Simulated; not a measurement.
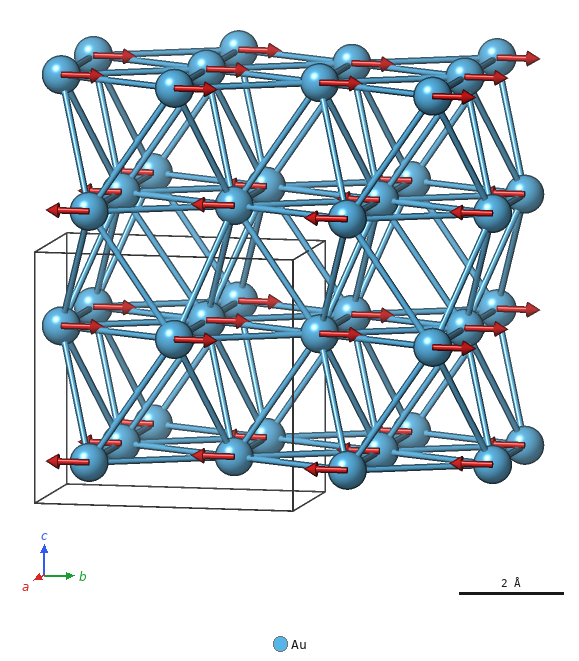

A symmetric starting cell of Au. The red arrows show how the atoms are displaced (without the part that the change of the cell carries along), magnified 30 times. Besides, the cell is strained by +5.4 % along c, −3.2 % along a, −4.0 % along b (volume −2.1 %). Style: ball-and-stick. Shown: the conventional cell (2 times the calculation's cell), repeated 2 × 2 × 2 with one cell outlined, slightly off an axis. Lengths and directions refer to the drawn axes.

Method: DFT PBE, scalar-relativistic, plane waves, PAW. Set-up: plane-wave cutoff 420 eV; k-point mesh 16 × 16 × 10; occupations gaussian; smearing width 0.1 eV; no spin polarisation.

> How are the atoms displaced, and what does the calculation give?

Atoms are displaced by 0.03 Å relative to the cell. No relaxation follows. The starting cell wasn't computed here and needn't be at equilibrium, so the pressure needn't be due to the change alone. Near-neighbour distances before and after: Au–Au 2.920 → 2.808 Å, Au–Au 2.974 → 3.078 Å, Au–Au 2.823 → 2.733 Å, Au–Au 2.954 → 3.019 Å. The space group stays Cmcm (No. 63). The pressure is 9.3 GPa (not all of it need come from the change, since the unchanged cell can be under pressure at this level too). The principal stresses (compression positive) are 16.0 GPa along a, 9.9 GPa along b, 2.0 GPa along c. The forces stay under 0.01 eV/Å.

The PBE single point behind this (2 atoms in its input) took 17 s of wall time on one thread (processor not recorded). The program was a development build.
